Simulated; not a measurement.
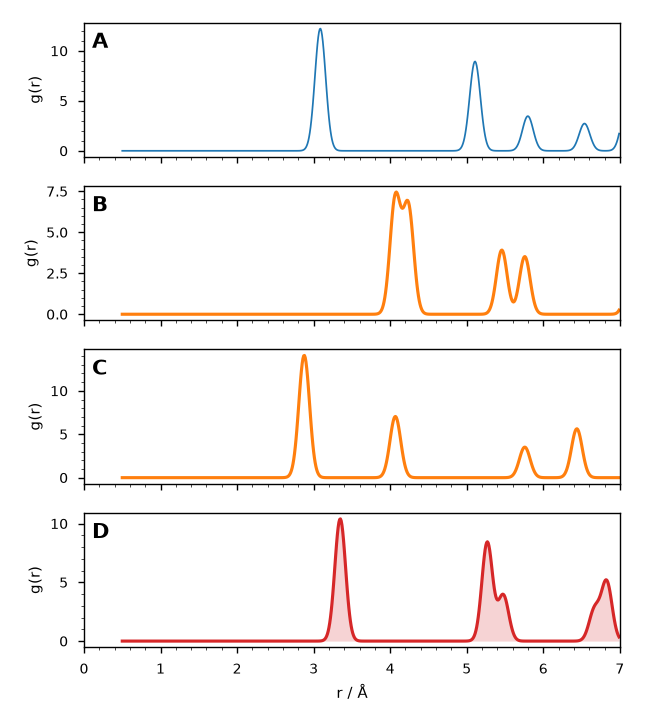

Element-resolved g(r), computed from the atomic positions of SmTiGe, each distance broadened by a Gaussian of σ = 0.07 Å. It is based on a calculation's input that goes back to an entry of the Crystallography Open Database (an earlier step may have relaxed or displaced it).

```xyz
6
Lattice="4.0750 0.0000 0.0000 0.0000 4.0750 0.0000 0.0000 0.0000 7.7490" Properties=species:S:1:pos:R:3 pbc="T T T"
Sm    2.0375    0.0000    5.0911
Sm    0.0000    2.0375    2.6579
Ti    0.0000    0.0000    0.0000
Ti    2.0375    2.0375    0.0000
Ge    2.0375    0.0000    2.3170
Ge    0.0000    2.0375    5.4320
```

Which pair of elements belongs to which panel?

Answer. panel A is Ti–Ge (first distance 3.09 Å); panel B is Ge–Ge (first distance 4.08 Å); panel C is Ti–Ti (first distance 2.88 Å); panel D is Sm–Ti (first distance 3.35 Å).

Give the first two coordination shells of each pair (distances closer than 0.12 Å counted as one shell; neighbours averaged over all atoms of the first element).

Answer.
```csv
pair,first shell (Å),neighbours in it,second shell (Å),neighbours in the second
Ti–Ge,3.09,4 Ge per Ti,5.11,8
Ge–Ge,4.08,4 Ge per Ge,4.24,4
Ti–Ti,2.88,4 Ti per Ti,4.08,4
Sm–Ti,3.35,4 Ti per Sm,5.27,8
```

Time and hardware: the calculation behind this (6 atoms in its input) took 30 min of wall time on 2 threads (processor not recorded). The program was a development build.
